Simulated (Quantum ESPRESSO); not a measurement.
**HfB₂: 7 runs along one coordinate**

System: HfB₂ (3 atoms in the cell).
Method: Kohn-Sham DFT of a periodic cell, PBEsol, GBRV 1.5 PBEsol, no spin polarisation (Quantum ESPRESSO 7.5).

The 7 runs differ only in the geometry, by an even scaling of the cell at fixed fractional positions. The structure derives from an entry of the Crystallography Open Database.

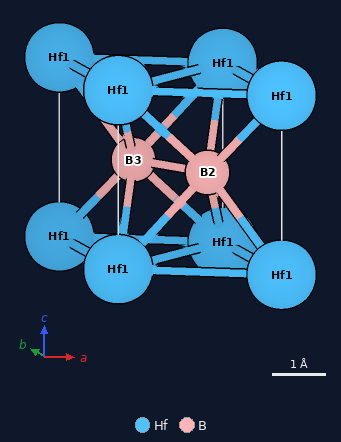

Figure 1. The structure of run 4 (ball-and-stick view of the cell of the calculation, seen slightly off an axis; atoms are numbered from 1 in the order of the input). An atom can appear more than once, as a periodic image.

### Input of run 4
```
&CONTROL
  calculation = 'scf'
  prefix = 'pwscf'
  outdir = './tmp'
  pseudo_dir = './pseudo'
  tprnfor = .true.
  tstress = .true.
  disk_io = 'low'
/
&SYSTEM
  ibrav = 0
  celldm(1) = 8
  nat = 3
  ntyp = 2
  ecutwfc = 45
  ecutrho = 360
  nbnd = 15
  occupations = 'smearing'
  smearing = 'fd'
  degauss = 0.00367493
/
&ELECTRONS
  conv_thr = 6d-10
  electron_maxstep = 120
  mixing_beta = 0.5
/
ATOMIC_SPECIES
Hf   178.4900 hf_pbesol_v1.uspp.F.UPF
B     10.8100 b_pbesol_v1.4.uspp.F.UPF
CELL_PARAMETERS alat
  0.7417175039156   0.0000000000000   0.0000000000000
 -0.3708587519578   0.6423462008265   0.0000000000000
  0.0000000000000   0.0000000000000   0.8220308642122
ATOMIC_POSITIONS crystal
Hf     0.0000000000    0.0000000000    0.0000000000
B      0.6666666667    0.3333333333    0.5000000000
B      0.3333333333    0.6666666667    0.5000000000
K_POINTS automatic
10 10 8 0 0 0
```

### File pp_density.in of run 4
```
&INPUTPP
  prefix = 'pwscf'
  outdir = './tmp'
  filplot = 'density.dat'
  plot_num = 0
/
&PLOT
  nfile = 1
  filepp(1) = 'density.dat'
  iflag = 3
  output_format = 6
  fileout = 'density.cube'
/
```

### File pp_potential.in of run 4
```
&INPUTPP
  prefix = 'pwscf'
  outdir = './tmp'
  filplot = 'potential.dat'
  plot_num = 11
/
&PLOT
  nfile = 1
  filepp(1) = 'potential.dat'
  iflag = 3
  output_format = 6
  fileout = 'potential.cube'
/
```

Command:
```bash
OMP_NUM_THREADS=1 mpirun -n 2 pw.x -nk 2 -in pw.in > pw.out
OMP_NUM_THREADS=1 mpirun -n 1 pp.x -in pp_density.in > pp_density.out
OMP_NUM_THREADS=1 mpirun -n 1 pp.x -in pp_potential.in > pp_potential.out
```

Lattice vectors (Å) and fractional positions of run 4:
```
   3.140000    0.000000    0.000000
  -1.570000    2.719320    0.000000
   0.000000    0.000000    3.480000
Hf  0.000000  0.000000  0.000000
B   0.666667  0.333333  0.500000
B   0.333333  0.666667  0.500000
```

Run 6 has the same physical settings and fractional positions; its lattice vectors (Å) are:
```
   3.181321    0.000000    0.000000
  -1.590660    2.755104    0.000000
   0.000000    0.000000    3.525795
```

### Results, with one run withheld

```tsv
run	volume per atom (Å³)	free energy per atom, from the lowest run given (meV)	pressure (GPa)
1	9.311	18.70	13.61
2	9.509	5.58	7.22
3	9.707	0.00	1.43
4	9.905	1.23	−3.81
5	10.103	8.63	−8.56
6	10.301	?	?
7	10.499	39.71	−16.76
```

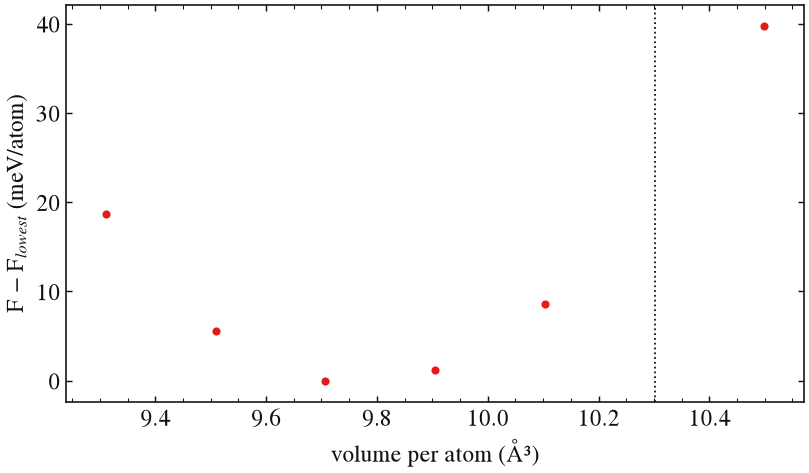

Figure 2. Free energy per atom of the runs given; the dotted line marks run 6.

Fit the runs given and predict run 6.

A cubic polynomial in V^(−2/3) (the Birch–Murnaghan form), fitted to the 6 runs given, misses them by under 0.01 meV per atom. With x = V^(−2/3) − 0.21798 Å⁻², it reads F = −0.038438 − 651.24 x + 3.7796e+05 x² − 1.0546e+05 x³ (meV per atom). At run 6 it gives 21.63 meV per atom, and the run itself gives 21.63. The slope of the fit gives a pressure −dF/dV of −12.64 GPa there, and the run prints −12.86 GPa. The two needn't agree exactly: the fit is approximate, and the printed stress is taken on a finite basis. The fit has its minimum at 9.768 Å³ per atom, where V d²F/dV² gives 264 GPa. Cell shape and fractional positions are held, so this is the stiffness under even scaling; the relaxed bulk modulus wasn't computed.

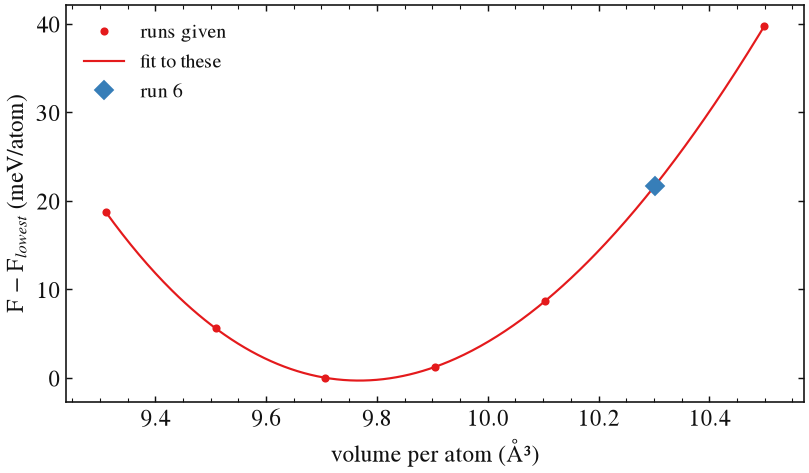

Figure 3. The fit and the withheld run.

### Some lines of the output (run 6)
```
[...]
     number of k points=    70  Fermi-Dirac smearing, width (Ry)=  0.0037
     total energy              =    -170.95519832 Ry
     total energy              =    -171.45951007 Ry
     total energy              =    -171.48152378 Ry
     total energy              =    -171.48333460 Ry
     total energy              =    -171.48337436 Ry
     total energy              =    -171.48337712 Ry
     total energy              =    -171.48337740 Ry
     total energy              =    -171.48337741 Ry
     the Fermi energy is    15.7493 ev
!    total energy              =    -171.48337741 Ry
     The total energy is F=E-TS. E is the sum of the following terms:
     Computing stress (Cartesian axis) and pressure
          total   stress  (Ry/bohr**3)                   (kbar)     P=     -128.62
```

Notes on the run: negative rho. Spin–orbit coupling is left out, which matters for Hf.

Run times: 7 timed runs behind this (PBEsol single point; inputs of 3 atoms) took 8.2 to 11 s of wall time each (median 9.1 s), on 2 MPI ranks of Arm Neoverse V2. The hosts were shared, so the times are rough.
